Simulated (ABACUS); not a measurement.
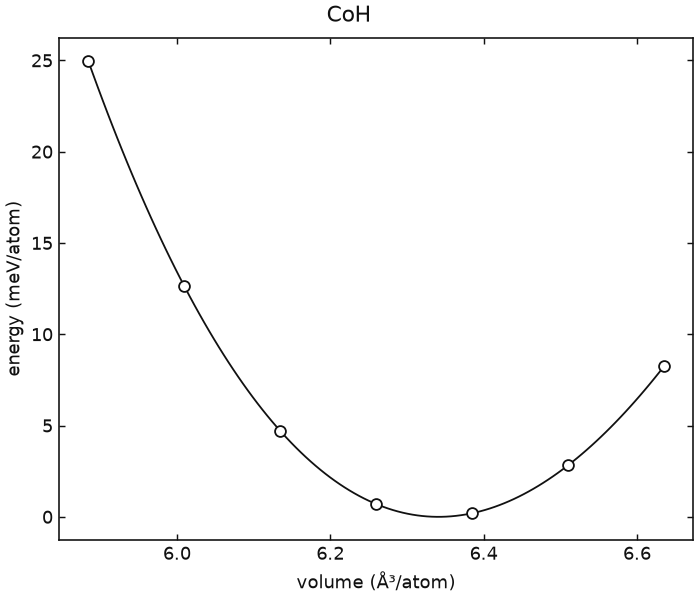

Plotted: energy against volume for CoH, space group Fm-3m (No. 225).

The given structure:
```cif
data_structure
_symmetry_space_group_name_H-M 'P 1'
_symmetry_Int_Tables_number 1
_cell_length_a 2.6063
_cell_length_b 2.6063
_cell_length_c 2.6063
_cell_angle_alpha 60.000
_cell_angle_beta 60.000
_cell_angle_gamma 60.000
_cell_volume 12.52
loop_
_atom_site_label
_atom_site_type_symbol
_atom_site_fract_x
_atom_site_fract_y
_atom_site_fract_z
_atom_site_occupancy
Co1 Co 0.00000 0.00000 0.00000 1
H1 H 0.50000 0.50000 0.50000 1
```

Method: DFT in plane waves or numerical atomic orbitals with pseudopotentials, collinear spins; energies at scaled volumes of the given cell, shape and fractions fixed, counted from the fit's minimum, third-order Birch-Murnaghan fit (ABACUS 3.10.1). Level: PBE, collinear spin.

- k mesh: 12×12×12
- occupations: Fermi–Dirac
- smearing width: 0.05 eV
- potentials: PseudoDojo NC SR 0.4.1 PBE standard
- wave cutoff: 1320 eV
- density cutoff: 5279 eV
- program settings: basis pw

This calculation gives: equilibrium volume 6.34 Å³/atom and bulk modulus 211 GPa.

Now H is replaced by O on all its sites, which gives CoO in the same structure. The second calculation uses k mesh 11×11×11. Predict the effect.

The equilibrium volume rises from 6.34 to 9.58 Å³/atom (+51 %) and the bulk modulus falls from 211 to 181 GPa (−14 %).

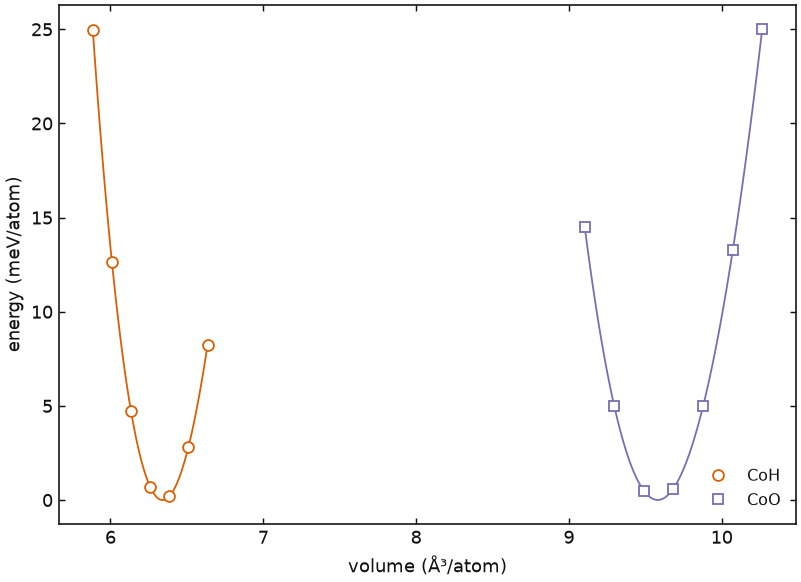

The two results together.

V0 and the bulk modulus come from third-order Birch–Murnaghan fits.

Time and hardware: 16 timed runs behind this (PBE equation of state; inputs of 2 atoms) took 8.4 to 75 s of wall time each (median 9.9 s), on 4 MPI ranks of AMD EPYC 9R45 (Zen 5) or Intel Xeon Platinum 8375C (Ice Lake). Launch command: `OMP_NUM_THREADS=1 mpirun -np 4 abacus > log`. The hosts were shared, so the times are rough.
